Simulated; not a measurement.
# ZrN (Fm-3m): all-electron equation of state, by script

Where is the equilibrium volume of ZrN (Fm-3m) with all electrons, and how stiff is it? Wanted for ZrN (Fm-3m): an all-electron equation of state.

The COD entry's cell or inner coordinates are ideal or old and differ from later refinements, so a difference from it is no clean test against experiment.

Computed with an electronic-structure code, driven from Python. Level of theory: DFT PBEsol, all-electron LAPW.

### 1 Starting point

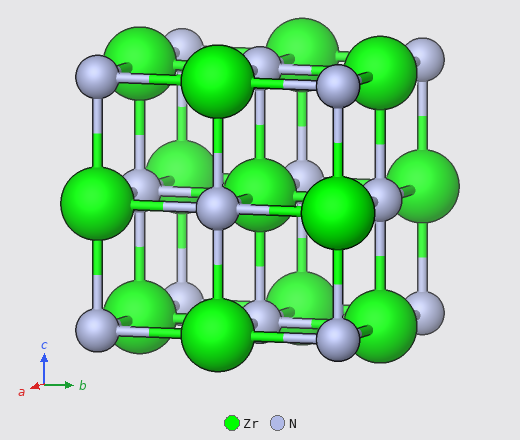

The starting structure, viewed slightly off an axis; zirconium green, nitrogen light blue. The cell is the conventional one. Atoms on cell faces are repeated.

The script holds or builds the structure itself.

### 2 Script

Input file zrn_eos_lapw.py:

```python
'''E(V) of ZrN on LAPW.'''

import dft as az
from ase.eos import EquationOfState
from ase.units import GPa
import numpy as np

vectors0 = np.array([
    [0.0, 2.3, 2.3],
    [2.3, 0.0, 2.3],
    [2.3, 2.3, 0.0],
])
sites = [
    ('Zr', [0.5, 0.5, 0.5]),
    ('N', [0.0, 0.0, 0.0]),
]


def build(cell):
    crystal = az.Crystal(lattice=az.Lattice.of(cell))
    for symbol, position in sites:
        crystal = crystal.atom(symbol, position)
    return crystal


def main() -> None:
    volumes, energies = [], []
    for scale in np.linspace(0.94, 1.06, 5):
        cell = vectors0 * scale ** (1 / 3)
        setup = build(cell).calculation()
        setup = setup.functional('PBEsol').occupations(az.OccupationsMethod.GAUSSIAN, width=0.1)
        setup = setup.kpoints(9, 9, 9)
        setup = setup.pseudopotentials('all_electron', lapw=True, basis_error=0.0005)
        report = setup.run(threads=1).report
        volumes.append(abs(np.linalg.det(cell)) / len(sites))
        energies.append(report['free_energy_ev'] / len(sites))
        print(f'{scale:.3f} {volumes[-1]:9.4f} A^3/atom {energies[-1]:16.5f} eV/atom  (estimated basis error {1000 * report["lapw_basis_errors"]["total_ev_per_atom"]:.2f} meV/atom)')
    v0, e0, bulk = EquationOfState(volumes, energies, eos='birchmurnaghan').fit()
    print(f'V0 = {v0:.4f} A^3/atom, B0 = {bulk / GPa:.1f} GPa')


if __name__ == '__main__':
    main()
```

### 3 Launch

Command:

```bash
> python zrn_eos_lapw.py
```

Output:

```text
0.940   11.4370 A^3/atom     -49680.19733 eV/atom  (estimated basis error 0.18 meV/atom)
0.970   11.8020 A^3/atom     -49680.20686 eV/atom  (estimated basis error 0.16 meV/atom)
1.000   12.1670 A^3/atom     -49680.19746 eV/atom  (estimated basis error 0.16 meV/atom)
1.030   12.5320 A^3/atom     -49680.17201 eV/atom  (estimated basis error 0.16 meV/atom)
1.060   12.8970 A^3/atom     -49680.13295 eV/atom  (estimated basis error 0.16 meV/atom)
V0 = 11.7932 A^3/atom, B0 = 268.7 GPa
```

Wall time 18 s (1 thread of Intel Xeon 6975P-C (Granite Rapids), shared host); peak memory 0.38 GiB.

Lines on the test bed's own set-up are left out of the output.

### 4 What each run gave

One row for each of the 5 runs:

| run | volume (Å³/atom) | energy from run 2 (meV/atom) | SCF cycles | CPU time (s) |
| --- | --- | --- | --- | --- |
| 1 | 11.437 | 9.52 | 8 | 3.4 |
| 2 | 11.802 | 0.00 | 8 | 3.2 |
| 3 | 12.167 | 9.40 | 8 | 3.2 |
| 4 | 12.532 | 34.85 | 8 | 3.2 |
| 5 | 12.897 | 73.91 | 8 | 3.2 |

Energies are free energies F = E - TS of the smeared occupations. 

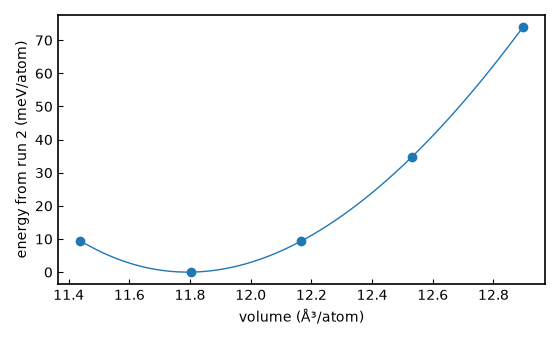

Energy against volume; the line is a third-order Birch-Murnaghan fit.

### 5 What came out

| quantity | value |
| --- | --- |
| runs compared | 5 |
| range of energy | 73.91 meV/atom |
| lowest point, volume (Å³/atom) | 11.802 |
| equilibrium volume (fit) | 11.79 Å³/atom |
| bulk modulus (fit) | 269 GPa |

In words: A third-order Birch-Murnaghan fit through the 5 points has its minimum at 11.79 Å³ an atom, 3.1 % below the typed cell, with a bulk modulus of 269 GPa and dB/dP = 4.3. From that minimum the energy rises by 9.5 meV an atom on the compressed side and 73.9 meV on the expanded side. The window is off centre, so dB/dP is rough. All-electron totals depend on functional, relativistic treatment and basis; only differences at equal settings carry meaning. Spin is left out of this run. For a metal this k-point mesh is coarse: on a finer one energies can move by several to tens of meV an atom and pressures by half a GPa or more, differences at one mesh by less. Of the deposited cell: the entry's cell lengths or inner coordinates differ somewhat from later room-temperature determinations.
